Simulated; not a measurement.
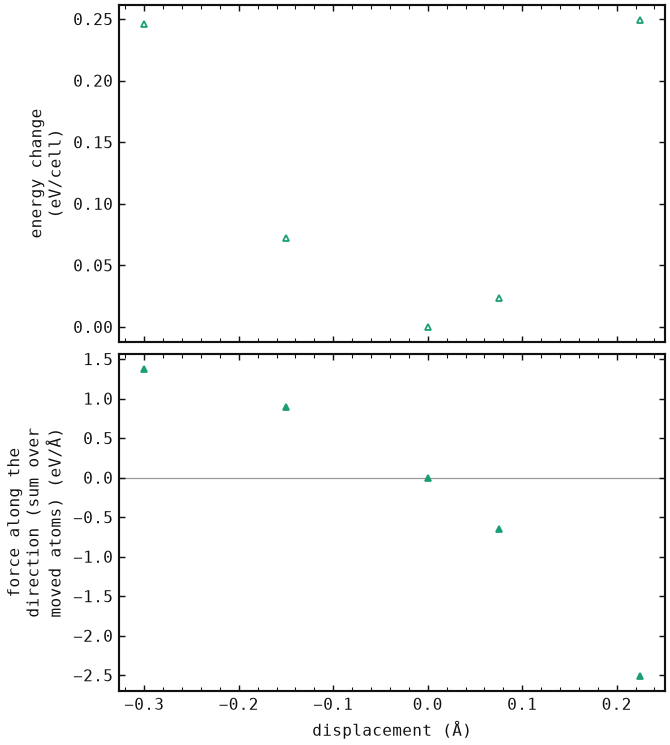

**Figure.** Energy change and force along the direction (sum over moved atoms) against displacement for YN, space group F-43m (No. 216).

The energy rises on both sides of the starting structure, which is therefore the lowest of these points. The energy change is 0.2463 eV/cell at displacement −0.300 Å and 0.2492 eV/cell at 0.225 Å; the lowest computed point is at displacement 0.000 Å (0.0000 eV/cell), and no other minimum shows among the points. The force along the direction (sum over moved atoms) falls from 1.37 eV/Å at displacement −0.300 Å to −2.51 eV/Å at 0.225 Å, and changes sign near 0.00 Å.

Calculation: all atoms of one element of a crystal moved along a line, all else fixed, by plane-wave density functional theory with PAW datasets, free energies less that of the undisturbed cell; scalar-relativistic. Level: LDA, no spin polarisation.

- wave cutoff: 420 eV
- k mesh: 10×10×10
- occupations: Gaussian
- smearing width: 0.05 eV
- k shift: (0, 0, 0) (mesh steps)
- start: as given
- moved element: N
- direction: (0.5774, −0.5774, −0.5774) (Cartesian unit vector)

Structure:
```
CELL_PARAMETERS angstrom
0.00000 2.64799 2.64799
2.64799 0.00000 2.64799
2.64799 2.64799 0.00000
ATOMIC_POSITIONS crystal
Y 0.00000 0.00000 0.00000
N 0.75000 0.75000 0.75000
```

Note: reference crystal is not relaxed.

Cost: 5 of the runs behind this (LDA single point; inputs of 2 atoms) took 2.5 to 4 s of wall time each (median 3.8 s), on one thread (processor not recorded). Launch command: `dft run input.yaml --threads 1 --pin off --max-ram 1228MiB --backend cpu --events-out ev --progress --plain --runs-dir out`. The program was a development build.
